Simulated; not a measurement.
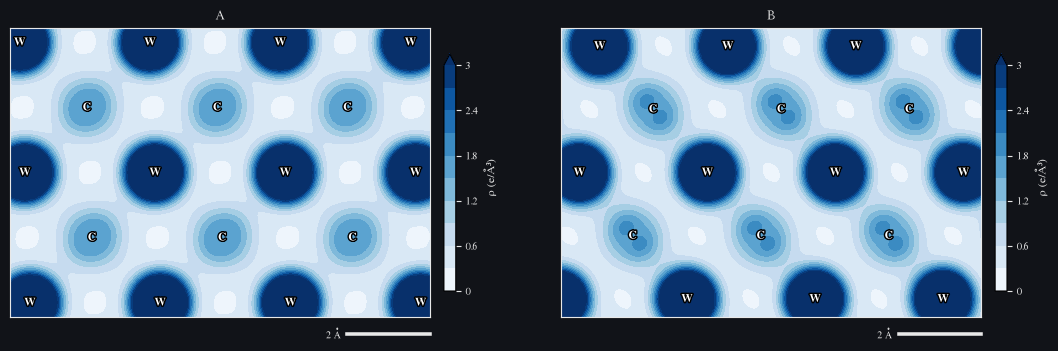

WC. The valence electron density of two cells that differ in size and shape, on the (011) plane of each (indices in the axes of the calculation cell), at one length scale and on one colour scale; one has 9.6 and the other 11.4 Å³ an atom.

Space group I4/mmm; a cell that goes back to a database of computed crystals (as listed there, or changed since), not necessarily the ambient phase.

Theory: DFT PBEsol, scalar-relativistic, plane waves, PAW.

The density is the valence pseudo-density of a PAW calculation; it isn't the true density close to the nuclei.

The larger cell:

```
W C
1.0
     0.00000    2.28039    2.19268
     2.28039    0.00000    2.19268
     2.28039    2.28039    0.00000
W C
1 1
Direct
  0.00000 0.00000 0.00000
  0.50000 0.50000 0.50000
```

The smaller cell: a = 3.111 Å, b = 3.111 Å, c = 2.853 Å, α = 62.71°, β = 62.71°, γ = 54.59°.

**Which is the denser cell? Describe the effect of the change.**

Panel B is the smaller cell, by 15 % in volume. From the larger cell to the smaller, the shortest W–C contact goes from 2.19 to 2.02 Å, and the density at its midpoint from 0.65 to 0.94 e/Å³; the pressure goes from −32 to 51 GPa.

Of two timed runs behind this (PBEsol single point; inputs of 2 atoms), the shorter took 14 s of wall time and the longer 16 s, on one thread of Arm Neoverse V1. Launch command: `dft run input.yaml --threads 1 --pin off --max-ram 2560MiB --backend cpu --events-out ev --progress --plain --runs-dir out`. The hosts were shared, and the program was a development build.
